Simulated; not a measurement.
# SbSi31: geometry relaxation (part 3 of 3)

Continued. System: SbSi31 (defect cell, 32 atoms in the cell). Method: DFT PBEsol, scalar-relativistic, plane waves, PAW, spin-polarised; cutoff 420 eV, 2×2×2 k-mesh, Gaussian smearing of 0.02 eV, collinear spins. The structure derives from a Materials Project entry. It belongs to a series of runs on one base structure; here: Sb_Si, charge +0, atoms relaxed at the host's cell.

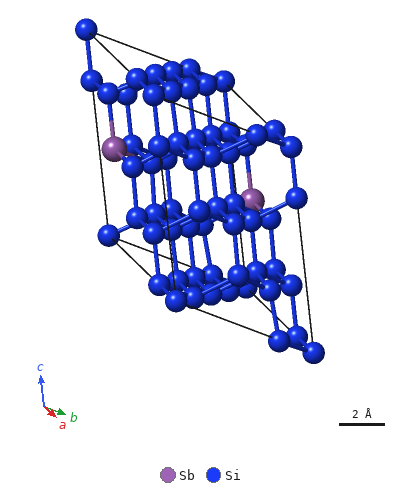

**Figure 1.** The geometry at step 2 of the log (ball-and-stick view of the cell of the calculation, seen at an oblique angle).

Output, continued
```
--- Relaxed structure (3 steps of the walk, 3 accepted, 0 SCFs on fresh bases) ---
  F+E_penalty+E_count = -25673.47945066 eV   max|allowed force component| = 1.949e-2 eV/Å
  atoms:
    - { symbol: Sb, position: [0.24999999999999994, 0.0, 0.49999999999999994] }
    - { symbol: Si, position: [0.501300619116452, 0.0, 0.24576140932518337] }
    - { symbol: Si, position: [0.7499999999999999, 0.0, 0.0] }
    - { symbol: Si, position: [-0.004238590674816606, 0.25130061911645196, 0.49999999999999994] }
    - { symbol: Si, position: [0.25, 0.251300619116452, 0.2457614093251834] }
    - { symbol: Si, position: [-0.004238590674816578, 0.0, 0.751300619116452] }
    - { symbol: Si, position: [0.7499999999999998, 0.4999999999999999, 0.5] }
    - { symbol: Si, position: [0.5042385906748166, 0.2542385906748166, 0.005539209791268651] }
    - { symbol: Si, position: [0.7555392097912687, 0.2542385906748167, 0.7542385906748166] }
    - { symbol: Si, position: [-0.0013006191164520314, 0.49446079020873135, 0.24869938088354798] }
    - { symbol: Si, position: [0.501300619116452, 0.7457614093251832, 0.5] }
    - { symbol: Si, position: [0.24999999999999994, 0.49999999999999994, 0.0] }
    - { symbol: Si, position: [0.7444607902087312, 0.7486993808835479, 0.24869938088354795] }
    - { symbol: Si, position: [0.5042385906748166, 0.5055392097912687, 0.7542385906748166] }
    - { symbol: Si, position: [-0.0013006191164520176, 0.7486993808835479, -0.005539209791268596] }
    - { symbol: Si, position: [0.25, 0.7457614093251833, 0.751300619116452] }
    - { symbol: Si, position: [0.25000000000000017, 0.0, 0.7713170218982279] }
    - { symbol: Si, position: [0.521317021898228, -5.204170427930421e-18, 0.5000000000000001] }
    - { symbol: Si, position: [0.7508641422314131, 0.0, 0.2486672602656213] }
    - { symbol: Si, position: [0.0021968819657918193, 0.2513327397343788, 0.7513327397343788] }
    - { symbol: Si, position: [0.25, 0.271317021898228, 0.5] }
    - { symbol: Si, position: [-0.0013327397343787547, 0.0, 0.0008641422314130653] }
    - { symbol: Si, position: [0.7491358577685867, 0.4991358577685869, 0.7478031180342081] }
    - { symbol: Si, position: [0.5013327397343788, 0.2513327397343787, 0.2521968819657918] }
    - { symbol: Si, position: [0.7491358577685869, 0.24780311803420824, -0.0008641422314130676] }
    - { symbol: Si, position: [-0.0013327397343787545, 0.5008641422314131, 0.5] }
    - { symbol: Si, position: [0.5013327397343788, 0.7521968819657916, 0.7513327397343786] }
    - { symbol: Si, position: [0.24999999999999994, 0.500864142231413, 0.24866726026562122] }
    - { symbol: Si, position: [0.750864142231413, 0.7486672602656211, 0.5] }
    - { symbol: Si, position: [0.4978031180342082, 0.49913585776858693, -0.000864142231413065] }
    - { symbol: Si, position: [-0.021317021898227928, 0.7286829781017718, 0.22868297810177202] }
    - { symbol: Si, position: [0.25000000000000006, 0.7486672602656212, 0.0008641422314130676] }
--- Löwdin populations: 32 sites ---
  site symbol       q [e]    m [muB]
     0     Sb     14.6191     0.0126
     1     Si      3.9701     0.0085
     2     Si      3.9716     0.0104
     3     Si      3.9701     0.0085
     4     Si      3.9701     0.0085
     5     Si      3.9701     0.0085
     6     Si      3.9716     0.0104
     7     Si      3.9701     0.0085
     8     Si      3.9701     0.0085
     9     Si      3.9701     0.0085
    10     Si      3.9701     0.0085
    11     Si      3.9716     0.0104
    12     Si      3.9701     0.0085
    13     Si      3.9701     0.0085
    14     Si      3.9701     0.0085
    15     Si      3.9701     0.0085
    16     Si      3.9896     0.0124
    17     Si      3.9896     0.0124
    18     Si      3.9701     0.0091
    19     Si      3.9701     0.0091
    20     Si      3.9896     0.0124
    21     Si      3.9701     0.0091
    22     Si      3.9701     0.0091
    23     Si      3.9701     0.0091
    24     Si      3.9701     0.0091
    25     Si      3.9701     0.0091
    26     Si      3.9701     0.0091
    27     Si      3.9701     0.0091
    28     Si      3.9701     0.0091
    29     Si      3.9701     0.0091
    30     Si      3.9896     0.0124
    31     Si      3.9701     0.0091
  spilling = 0.008822 (of n_electrons = 139.000000)
```

File populations.tsv
```
# site	symbol	l	j	q_up	q_dn
# orbitals = lowdin
# n_electrons = 139.000000
# spilling = 0.008822
0	Sb	0_5S	-	0.733180	0.728077
0	Sb	1_5P	-	1.586888	1.579485
0	Sb	2_4D	-	4.995748	4.995697
1	Si	0_3S	-	0.593030	0.589981
1	Si	1_3P	-	1.396272	1.390781
2	Si	0_3S	-	0.592622	0.588657
2	Si	1_3P	-	1.398375	1.391922
3	Si	0_3S	-	0.593030	0.589981
3	Si	1_3P	-	1.396272	1.390781
4	Si	0_3S	-	0.593030	0.589981
4	Si	1_3P	-	1.396272	1.390781
5	Si	0_3S	-	0.593030	0.589981
5	Si	1_3P	-	1.396272	1.390781
6	Si	0_3S	-	0.592622	0.588657
6	Si	1_3P	-	1.398375	1.391922
7	Si	0_3S	-	0.593030	0.589981
7	Si	1_3P	-	1.396272	1.390781
8	Si	0_3S	-	0.593030	0.589981
8	Si	1_3P	-	1.396272	1.390781
9	Si	0_3S	-	0.593030	0.589981
9	Si	1_3P	-	1.396272	1.390781
10	Si	0_3S	-	0.593030	0.589981
10	Si	1_3P	-	1.396272	1.390781
11	Si	0_3S	-	0.592622	0.588657
11	Si	1_3P	-	1.398375	1.391922
12	Si	0_3S	-	0.593030	0.589981
12	Si	1_3P	-	1.396272	1.390781
13	Si	0_3S	-	0.593030	0.589981
13	Si	1_3P	-	1.396272	1.390781
14	Si	0_3S	-	0.593030	0.589981
14	Si	1_3P	-	1.396272	1.390781
15	Si	0_3S	-	0.593030	0.589981
15	Si	1_3P	-	1.396272	1.390781
16	Si	0_3S	-	0.611814	0.608374
16	Si	1_3P	-	1.389200	1.380234
17	Si	0_3S	-	0.611814	0.608374
17	Si	1_3P	-	1.389200	1.380234
18	Si	0_3S	-	0.593055	0.589870
18	Si	1_3P	-	1.396532	1.390597
19	Si	0_3S	-	0.593055	0.589870
19	Si	1_3P	-	1.396532	1.390597
20	Si	0_3S	-	0.611814	0.608374
20	Si	1_3P	-	1.389200	1.380234
21	Si	0_3S	-	0.593055	0.589870
21	Si	1_3P	-	1.396532	1.390597
22	Si	0_3S	-	0.593055	0.589870
22	Si	1_3P	-	1.396532	1.390597
23	Si	0_3S	-	0.593055	0.589870
23	Si	1_3P	-	1.396532	1.390597
24	Si	0_3S	-	0.593055	0.589870
24	Si	1_3P	-	1.396532	1.390597
25	Si	0_3S	-	0.593055	0.589870
25	Si	1_3P	-	1.396532	1.390597
26	Si	0_3S	-	0.593055	0.589870
26	Si	1_3P	-	1.396532	1.390597
27	Si	0_3S	-	0.593055	0.589870
27	Si	1_3P	-	1.396532	1.390597
28	Si	0_3S	-	0.593055	0.589870
28	Si	1_3P	-	1.396532	1.390597
29	Si	0_3S	-	0.593055	0.589870
29	Si	1_3P	-	1.396532	1.390597
30	Si	0_3S	-	0.611814	0.608374
30	Si	1_3P	-	1.389200	1.380234
31	Si	0_3S	-	0.593055	0.589870
31	Si	1_3P	-	1.396532	1.390597
```

Trajectory as extended XYZ (Å, eV, eV/Å), 3 frames, from step=1 to step=3
```
32
Lattice="5.4338 -5.4338 5.4338 -5.4338 5.4338 5.4338 -5.4338 -5.4338 -5.4338" Properties=species:S:1:pos:R:3:forces:R:3 step=1 energy=-25672.40984
Sb   -1.3585   -4.0754   -1.3585    0.0000   0.0000   0.0000
Si    1.3585   -4.0754    1.3585    0.0106   0.1162   0.0106
Si    4.0754   -4.0754    4.0754    0.0000   0.0000   0.0000
Si   -4.0754   -1.3585   -1.3585   -0.0106   0.0106  -0.1162
Si   -1.3585   -1.3585    1.3585    0.1162   0.0106   0.0106
Si   -4.0754   -4.0754   -4.0754   -0.0106   0.1162  -0.0106
Si   -1.3585   -4.0754    4.0754    0.0000   0.0000   0.0000
Si    1.3585   -1.3585    4.0754   -0.0106  -0.0106   0.1162
Si   -1.3585   -6.7923    1.3585   -0.1162  -0.0106   0.0106
Si   -4.0754    1.3585    1.3585    0.0106  -0.1162  -0.0106
Si   -4.0754   -1.3585    4.0754    0.0106  -0.0106  -0.1162
Si   -1.3585    1.3585    4.0754    0.0000   0.0000   0.0000
Si   -1.3585   -1.3585    6.7923   -0.1162   0.0106  -0.0106
Si   -4.0754   -4.0754    1.3585   -0.0106  -0.1162   0.0106
Si   -4.0754    4.0754    4.0754    0.0106   0.0106   0.1162
Si   -6.7923   -1.3585    1.3585    0.1162  -0.0106  -0.0106
Si   -2.7169   -5.4338   -2.7169   -1.6947  -1.6947  -1.6947
Si    0.0000   -5.4338    0.0000    1.6947  -1.6947   1.6947
Si    2.7169   -5.4338    2.7169    0.0051  -0.0613   0.0051
Si   -5.4338   -2.7169   -2.7169    0.0613  -0.0051   0.0051
Si   -2.7169   -2.7169    0.0000   -1.6947   1.6947   1.6947
Si    0.0000    0.0000    0.0000   -0.0051  -0.0613  -0.0051
Si   -2.7169   -5.4338    2.7169    0.0051   0.0051  -0.0613
Si    0.0000   -2.7169    2.7169   -0.0051  -0.0051  -0.0613
Si    2.7169   -2.7169    5.4338    0.0051   0.0613  -0.0051
Si   -5.4338    0.0000    0.0000   -0.0051   0.0051   0.0613
Si   -5.4338   -2.7169    2.7169   -0.0051   0.0613   0.0051
Si   -2.7169    0.0000    2.7169   -0.0613   0.0051   0.0051
Si   -2.7169   -2.7169    5.4338    0.0051  -0.0051   0.0613
Si    0.0000    0.0000    5.4338    0.0613   0.0051  -0.0051
Si   -5.4338    2.7169    2.7169    1.6947   1.6947  -1.6947
Si   -2.7169    2.7169    5.4338   -0.0613  -0.0051  -0.0051
32
Lattice="5.4338 -5.4338 5.4338 -5.4338 5.4338 5.4338 -5.4338 -5.4338 -5.4338" Properties=species:S:1:pos:R:3:forces:R:3 step=2 energy=-25673.47007
Sb   -1.3585   -4.0754   -1.3585    0.0000   0.0000   0.0000
Si    1.3891   -4.0590    1.3891   -0.0479  -0.0256  -0.0479
Si    4.0754   -4.0754    4.0754    0.0000   0.0000   0.0000
Si   -4.1060   -1.3279   -1.3748    0.0479  -0.0479   0.0256
Si   -1.3421   -1.3279    1.3891   -0.0256  -0.0479  -0.0479
Si   -4.1060   -4.0590   -4.1060    0.0479  -0.0256   0.0479
Si   -1.3585   -4.0754    4.0754    0.0000   0.0000   0.0000
Si    1.3279   -1.3891    4.0918    0.0479   0.0479  -0.0256
Si   -1.3748   -6.8229    1.3891    0.0256   0.0479  -0.0479
Si   -4.0448    1.3421    1.3279   -0.0479   0.0256   0.0479
Si   -4.0448   -1.3891    4.0590   -0.0479   0.0479   0.0256
Si   -1.3585    1.3585    4.0754    0.0000   0.0000   0.0000
Si   -1.3748   -1.3279    6.7617    0.0256  -0.0479   0.0479
Si   -4.1060   -4.0918    1.3891    0.0479   0.0256  -0.0479
Si   -4.0448    4.1060    4.0918   -0.0479  -0.0479  -0.0256
Si   -6.7759   -1.3891    1.3279   -0.0256   0.0479   0.0479
Si   -2.8286   -5.5455   -2.8286   -0.0497  -0.0497  -0.0497
Si    0.1116   -5.5455    0.1116    0.0497  -0.0497   0.0497
Si    2.7246   -5.4351    2.7246    0.0843   0.0768   0.0843
Si   -5.4326   -2.7246   -2.7092   -0.0768  -0.0843   0.0843
Si   -2.8286   -2.6053    0.1116   -0.0497   0.0497   0.0497
Si   -0.0077   -0.0012   -0.0077   -0.0843   0.0768  -0.0843
Si   -2.7092   -5.4261    2.7157    0.0843   0.0843   0.0768
Si   -0.0077   -2.7246    2.7157   -0.0843  -0.0843   0.0768
Si    2.7246   -2.7157    5.4261    0.0843  -0.0768  -0.0843
Si   -5.4416    0.0077    0.0012   -0.0843   0.0843  -0.0768
Si   -5.4416   -2.7157    2.7246   -0.0843  -0.0768   0.0843
Si   -2.7181    0.0077    2.7246    0.0768   0.0843   0.0843
Si   -2.7092   -2.7246    5.4351    0.0843  -0.0843  -0.0768
Si    0.0012    0.0077    5.4261   -0.0768   0.0843  -0.0843
Si   -5.3222    2.8286    2.6053    0.0497   0.0497  -0.0497
Si   -2.7181    2.7092    5.4261    0.0768  -0.0843  -0.0843
32
Lattice="5.4338 -5.4338 5.4338 -5.4338 5.4338 5.4338 -5.4338 -5.4338 -5.4338" Properties=species:S:1:pos:R:3:forces:R:3 step=3 energy=-25673.47945
Sb   -1.3585   -4.0754   -1.3585    0.0000   0.0000   0.0000
Si    1.3886   -4.0594    1.3886   -0.0188  -0.0145  -0.0188
Si    4.0754   -4.0754    4.0754    0.0000   0.0000   0.0000
Si   -4.1055   -1.3284   -1.3744    0.0188  -0.0188   0.0145
Si   -1.3425   -1.3284    1.3886   -0.0145  -0.0188  -0.0188
Si   -4.1055   -4.0594   -4.1055    0.0188  -0.0145   0.0188
Si   -1.3585   -4.0754    4.0754    0.0000   0.0000   0.0000
Si    1.3284   -1.3886    4.0913    0.0188   0.0188  -0.0145
Si   -1.3744   -6.8224    1.3886    0.0145   0.0188  -0.0188
Si   -4.0453    1.3425    1.3284   -0.0188   0.0145   0.0188
Si   -4.0453   -1.3886    4.0594   -0.0188   0.0188   0.0145
Si   -1.3585    1.3585    4.0754    0.0000   0.0000   0.0000
Si   -1.3744   -1.3284    6.7622    0.0145  -0.0188   0.0188
Si   -4.1055   -4.0913    1.3886    0.0188   0.0145  -0.0188
Si   -4.0453    4.1055    4.0913   -0.0188  -0.0188  -0.0145
Si   -6.7763   -1.3886    1.3284   -0.0145   0.0188   0.0188
Si   -2.8327   -5.5497   -2.8327   -0.0090  -0.0090  -0.0090
Si    0.1158   -5.5497    0.1158    0.0090  -0.0090   0.0090
Si    2.7289   -5.4313    2.7289    0.0195   0.0175   0.0195
Si   -5.4364   -2.7289   -2.7050   -0.0175  -0.0195   0.0195
Si   -2.8327   -2.6011    0.1158   -0.0090   0.0090   0.0090
Si   -0.0119    0.0025   -0.0119   -0.0195   0.0175  -0.0195
Si   -2.7050   -5.4219    2.7195    0.0195   0.0195   0.0175
Si   -0.0119   -2.7289    2.7195   -0.0195  -0.0195   0.0175
Si    2.7289   -2.7195    5.4219    0.0195  -0.0175  -0.0195
Si   -5.4458    0.0119   -0.0025   -0.0195   0.0195  -0.0175
Si   -5.4458   -2.7195    2.7289   -0.0195  -0.0175   0.0195
Si   -2.7144    0.0119    2.7289    0.0175   0.0195   0.0195
Si   -2.7050   -2.7289    5.4313    0.0195  -0.0195  -0.0175
Si   -0.0025    0.0119    5.4219   -0.0175   0.0195  -0.0195
Si   -5.3180    2.8327    2.6011    0.0090   0.0090  -0.0090
Si   -2.7144    2.7050    5.4219    0.0175  -0.0195  -0.0195
```

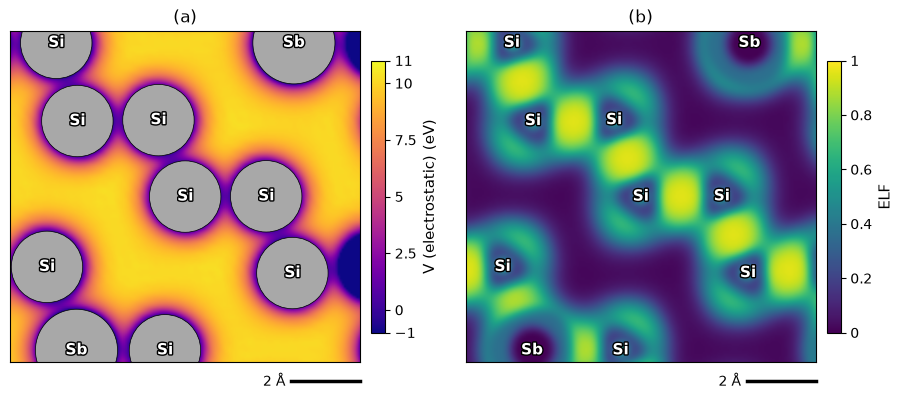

**Figure 2.** (a) electrostatic potential (local pseudopotential plus Hartree) felt by an electron; (b) electron localisation function on the (100) plane of the calculation cell. Grey discs, where drawn, cover atomic cores. Si–Si (2.34 Å): the ELF peaks at about 0.95 between the atoms, which marks a covalent bond. Outside the cores the potential energy rises away from the atoms and is highest about 2.2 Å from the nearest atoms; outside the discs it spans about 11 eV, and its zero is arbitrary. The plotted fields are those of the smooth pseudo-waves, so they aren't physical inside the PAW spheres.

Cost: the PBEsol relaxation behind this (32 atoms in its input) took 48 s of wall time on 8 threads of Intel Xeon at 2.5 GHz (Skylake/Cascade Lake), with a peak memory of 1.6 GiB. Command: `dft run input.yaml --threads 8 --pin off --max-ram 16384MiB --backend cpu --events-out ev --progress --plain --runs-dir out`. The machine was shared with other jobs. The program was a development build.
